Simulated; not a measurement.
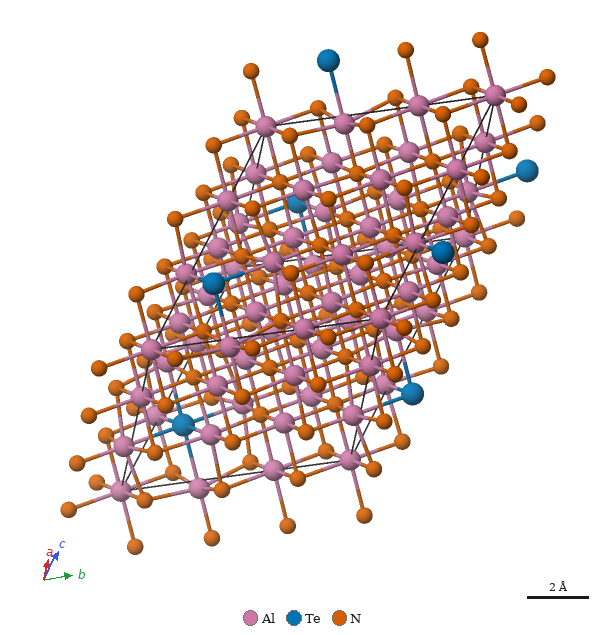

The image is a ball-and-stick drawing of a crystal, viewed from a general direction. The frame is the simulation cell; atoms at its boundary are shown with their periodic copies. Some atoms of the next cells are drawn as well.

Caption:

- The formula is Al27TeN26.
- Its lattice is face-centred cubic, its space group Fm-3m (No. 225).
- The cell has 54 atoms, namely 27 Al, 1 Te, 26 N.
- Counting contacts within bonding distance, the coordination numbers are Al 6, Te 6 and N 6. Not all metal-metal contacts are counted.

The structure comes from an entry, possibly a prediction, of the Crystallography Open Database, repeated into a supercell with a point defect put in. The atoms were relaxed in a fixed cell with DFT, PBE, plane-wave PAW, scalar-relativistic.

At this level of theory the cell isn't at rest (compressed, at 54 GPa), so its distances can differ from those at equilibrium, the more so the softer the solid.

The run behind this (54 atoms in its input) took 91 s of wall time on one thread of Intel Xeon Platinum 8488C (Sapphire Rapids), with a peak memory of 1 GiB. The host was shared with other jobs. The program was a development build.
